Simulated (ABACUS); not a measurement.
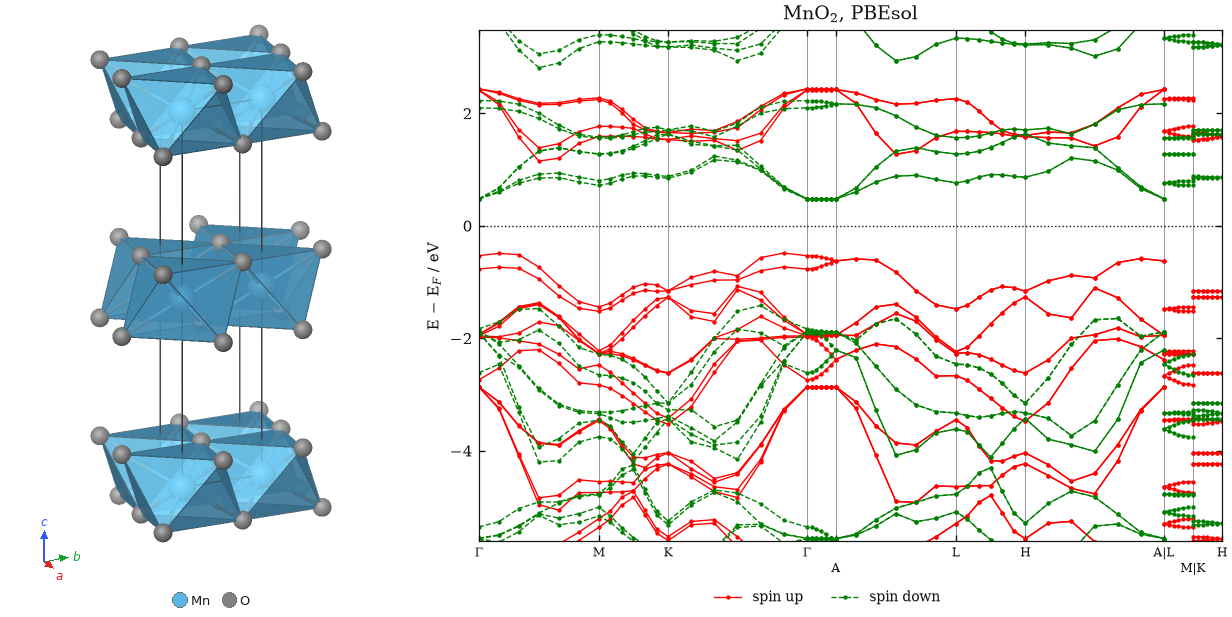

Band structure, beside the structure. Energies are counted from the Fermi level. The path has few k points, so lines between them are rough.

System: MnO₂, space group P6_3/mmc (No. 194), 6 atoms in the cell; a = 2.855 Å, c = 10.222 Å (hexagonal axes).

ABACUS 3.10.1; PBEsol, SG15 ONCV 1.2 PBE, collinear spin, ferromagnetic start, no spin-orbit coupling, 1320 eV cutoff, Fermi-Dirac smearing of 0.05 eV.

What does the band structure say about the gap?

Answer. A semiconductor. The gap along this path is 0.96 eV and indirect, from the valence-band top between K and Γ to the conduction-band bottom at Γ; the smallest direct gap within one spin is 1.89 eV, between Γ and M. The top filled level has spin up and the bottom empty one spin down.

The density is read from an earlier self-consistent run, whose mesh may be coarse. The potentials were made for another functional. LDA, GGA and most meta-GGA functionals understate gaps. Most measured crystals of this composition in the Crystallography Open Database have another space group (No. 136).

Cost: the ABACUS run behind this (6 atoms in its input, one SCF iteration) needed 1.8 min of wall time on 4 MPI ranks of AMD EPYC 7R43 (Zen 3). Launch command: `OMP_NUM_THREADS=1 mpirun -np 4 abacus > log`. The host was shared with other jobs.
